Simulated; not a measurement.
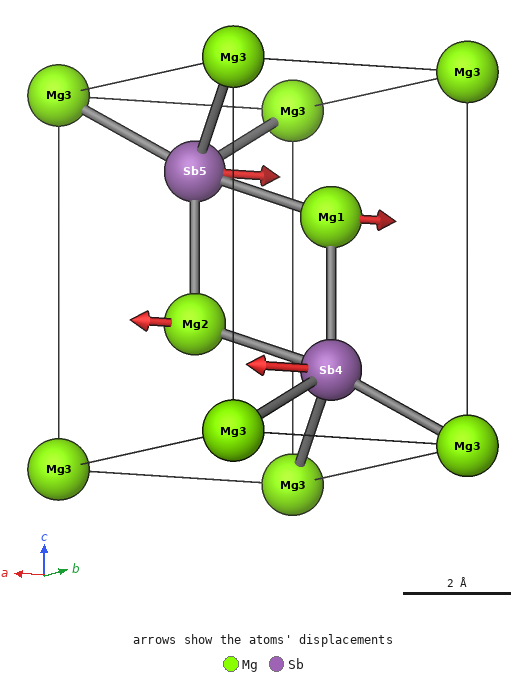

The lowest optical mode of crystalline Mg$_{3}$Sb$_{2}$, space group P-3m1 (No. 164), at the zone centre. The red arrows give the relative displacements of the atoms. A ball-and-stick model of the cell of the calculation, seen from a free direction.

Theory: DFT PBEsol, scalar-relativistic, plane waves, PAW.

Input file:
```yaml
crystal:
  lattice:
    - [4.550336197, 0.0, 0.0]
    - [-2.2751680985, 3.9407067424, 0.0]
    - [0.0, 0.0, 7.1819798393]
  atoms:
    - { symbol: Mg, position: [0.3333333333, 0.6666666667, 0.6325503344] }
    - { symbol: Mg, position: [0.6666666667, 0.3333333333, 0.3674496656] }
    - { symbol: Mg, position: [0.0, 0.0, 0.0] }
    - { symbol: Sb, position: [0.3333333333, 0.6666666667, 0.2241893187] }
    - { symbol: Sb, position: [0.6666666667, 0.3333333333, 0.7758106813] }
basis:
  ecutwfc: 420
kpoints:
  mp_grid: { grid: [12, 12, 6] }
hamiltonian:
  xc: pbesol
scf:
  occupations: { method: gaussian, width: 0.01 }
output:
  eigenvalues: true
phonons:
  method: dfpt
  eigenvectors: true
```

Run as
```bash
dft run input.yaml --threads 2 --pin off --max-ram 7168MiB --backend cpu --events-out ev --progress --plain --runs-dir out
```

Frequencies are those without the non-analytic (LO–TO) term.

Q: Is the structure stable against all modes at this point?

A: Yes: this softest mode has a real frequency, and so have all others here. That speaks for this wave vector alone: the rest of the zone wasn't checked in this run. This is the E_g mode (doubly degenerate; one member of the set is drawn) at 2.27 THz, the lowest optical level, Raman-active by symmetry. The Mg (1a) atoms stay at rest; all motion is along a; atoms of one kind move against one another, with no net shift of any sublattice; the kinetic energy is shared as Sb 92 %, Mg 8 %.

Run time: the PBEsol phonon run behind this needed 6.9 min on 2 threads of Arm Neoverse V1, with a peak memory of 3.1 GiB. The host was shared, and the program was a development build.
